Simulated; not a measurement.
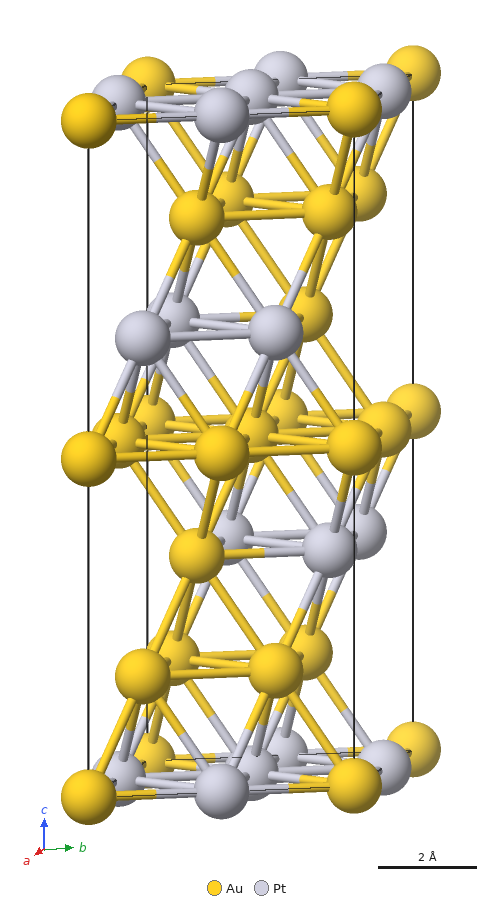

Ball-and-stick drawing of the structure, looking slightly off an axis. The wireframe shows the conventional unit cell.

State composition, symmetry and coordination.

Formula: Pt₃Au₅. Space group: R-3m (No. 166). Lattice: rhombohedral (trigonal R). In the cell are 9 Pt, 15 Au, which makes 3 formula units. Pt sits among eight Au and four Pt in a cuboctahedral arrangement (about 2.9 Å to Au, 2.9 Å to Pt). Au takes three kinds of site: 9d with eight Au and four Pt in a cuboctahedral arrangement (about 2.9 Å to Au, 2.9 Å to Pt); 3a with six Au and six Pt in a cuboctahedral arrangement (about 2.9 Å to Au, 2.9 Å to Pt); 3b with six Au and six Pt in a cuboctahedral arrangement (about 2.9 Å to Au, 2.9 Å to Pt). The bonds build a three-dimensional framework.

Its origin is a structure listed in the Materials Project, with elements exchanged, so it need not be a known form of the compound. Earlier steps of the study, as a rule a relaxation of our own, may have changed the cell and positions, so they can lie some per cent off the listed ones. It was set up as input for a calculation with the program.

Run time: the r2SCAN cell relaxation behind this (8 atoms in its input) was stopped at its time limit after 6.9 min of wall time on one thread of Arm Neoverse V2, with a peak memory of 1.2 GiB. The host was shared with other jobs. The program was a development build.
